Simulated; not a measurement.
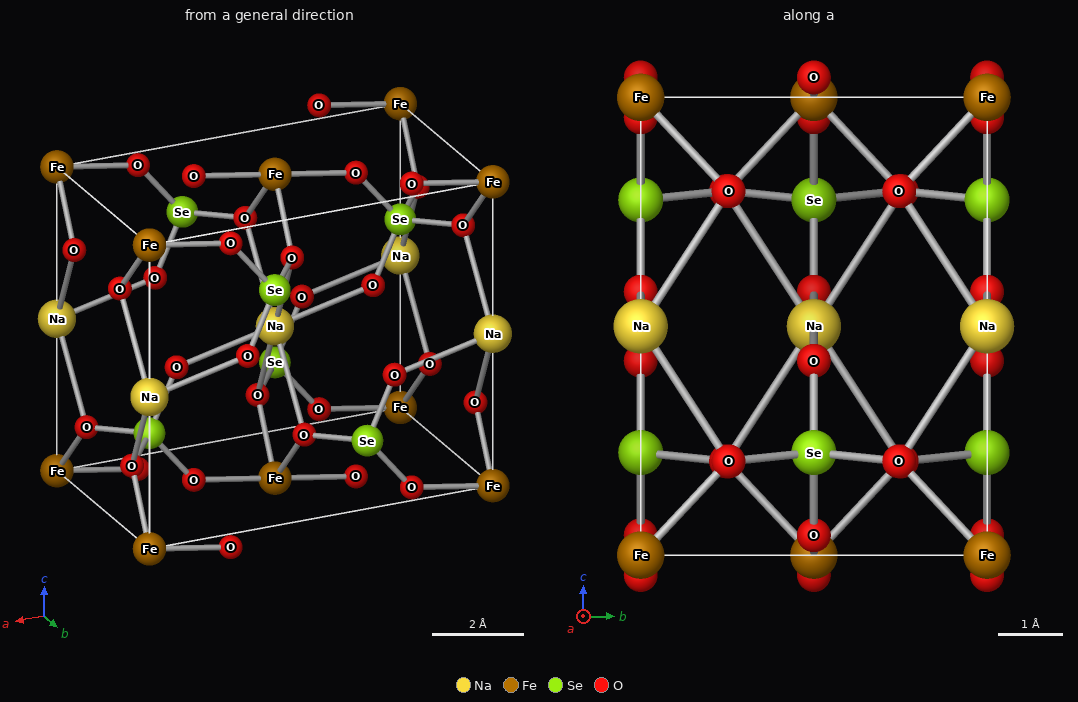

Shown here is a ball-and-stick view of the crystal, taken from a general direction and along the a axis. The box is the conventional unit cell; atoms on or close to its faces, edges and corners are drawn wherever they repeat.

Q: What is the chemical formula?

A: NaFeSe2O8. The cell holds 2 Na, 2 Fe, 4 Se, 16 O, counting shared atoms by their share.

Q: Which Bravais lattice does it have?

A: Base-centred monoclinic.

Q: How many neighbours does Na have, and of what kind?

A: Six O at about 2.4 to 2.5 Å.

Q: What extended units do the bonds make?

A: With all bonds counted the structure is a three-dimensional framework. Leaving out the bonds to Na, what remains is FeSe2O8 layers parallel to (001).

Provenance: a structure based on an entry of the Crystallography Open Database. Earlier steps of the study may have refined or changed the cell and positions. It was the input of a calculation with the program.

Cost: the r2SCAN single point behind this (12 atoms in its input) took 75 s (wall time) on 2 threads of Arm Neoverse V1, with a peak memory of 1 GiB. The host was shared, and the program was a development build.
